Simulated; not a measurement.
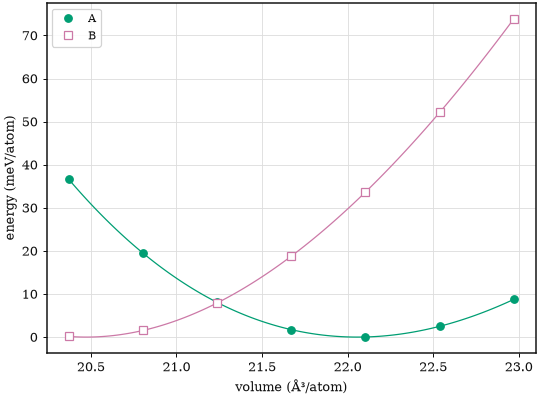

The figure compares two calculations of the energy against volume, each curve from its own zero. The first is for TiSe₂, space group P-3m1 (No. 164).

The cell holds 3 atoms.

Computed with an electronic-structure code: plane-wave DFT, no spin polarisation; energies at scaled volumes of the given cell, shape and fractions fixed, counted from the fit's minimum, third-order Birch-Murnaghan fit. Level: PBE.

```json
{"setting": "k mesh", "value": "9×9×5"}
{"setting": "occupations", "value": "Fermi–Dirac"}
{"setting": "smearing width", "value": "0.05 eV"}
{"setting": "potentials", "value": "built-in PAW"}
{"setting": "wave cutoff", "value": "420 eV"}
{"setting": "density cutoff", "value": "1680 eV"}
```

In the second, the level changes from PBE to LDA.

Which of A and B is the second calculation, and what did the change do?

B. The equilibrium volume falls from 22.06 to 20.47 Å³/atom (−7.2 %) and the bulk modulus rises from 79.4 to 94.7 GPa (+19 %). As usual, the local density approximation binds more tightly than this gradient-corrected functional.

For both, limits of the calculation: the atomic fractions, and in a volume scan the shape, are frozen while scaling, which makes layered, chain and framework solids too stiff.

V0 and the bulk modulus come from third-order Birch–Murnaghan fits.

Wall times with 3 atoms in the input: PBE single point (7 runs), 2.6 to 4.1 s each; LDA single point (7 runs), 2.6 to 3.7 s each; LDA equation of state, 22 s; PBE equation of state, 23 s. They ran on one thread of Intel Xeon at 2.3 GHz. The times give a sense of scale, and aren't a controlled comparison. The hosts were shared with other jobs. The program was a development build.
